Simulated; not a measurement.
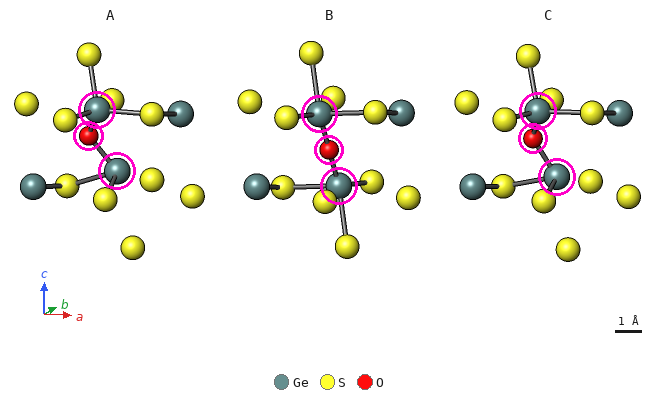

3 geometries from a converged minimum-energy path of a defect cell of composition Ge8S8O (17 atoms in the cell), shuffled. The picture is a ball-and-stick view of the atoms within 4.0 Å of the middle of the path, seen slightly off an axis. The atoms that move most are ringed. Bonds to atoms that aren't drawn are left out.

All numbers below come from DFT PBE, scalar-relativistic, plane waves, PAW. Set-up: plane-wave cutoff 420 eV; k-point mesh 3 × 3 × 2; Gaussian smearing 0.02 eV; 5 movable images; climbing image.

One of them is the converged climbing image. Which?

Answer. B. In order along the path, whose images run from 0 to 6: B (image 3, +0.95 eV), C (image 5, +0.15 eV), A (image 6, 0.00 eV). The O atom travels furthest, 2.04 Å from end to end, roughly along [−3 −1 1], on a path that bends up to 0.09 Å away from the straight line. It doesn't move alone: Ge (1.13 Å), Ge (1.13 Å) move with it.

Limits of the set-up: the periodic images lie only 5.8 Å apart, so the values are limited by the cell's size.

The run took 2.3 min on 4 threads of AMD EPYC 9R45 (Zen 5) (shared host), peak memory 2.3 GiB.
